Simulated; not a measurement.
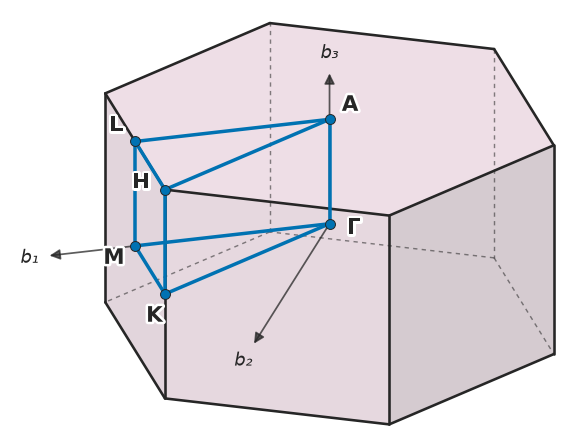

For NdSb, the input geometry of an electronic-structure calculation (not necessarily at equilibrium); the starting structure was generated, so it need not be a known form of this composition: the figure shows the first Brillouin zone with its special points and a band path. The drawing is computed from the coordinates (standard cell, symmetry found to 0.002 Å).

Labels and path follow the convention of Hinuma et al. (2017), as computed by seekpath; the arrows show the directions of the reciprocal primitive vectors b₁, b₂, b₃.

### Which Bravais lattice has this zone?

A primitive hexagonal lattice (hP; extended symbol hP2). The zone is a hexagonal prism in its combinatorial type: 8 faces (6 with 4 edges, 2 with 6 edges), 18 edges, 12 vertices.

### In which order does the conventional band path visit the special points?

Γ–M–K–Γ–A–L–H–A | L–M | H–K

The calculation behind this (4 atoms in its input, 3 SCF iterations) took 66 s of wall time on 4 threads (processor not recorded). The program was a development build.
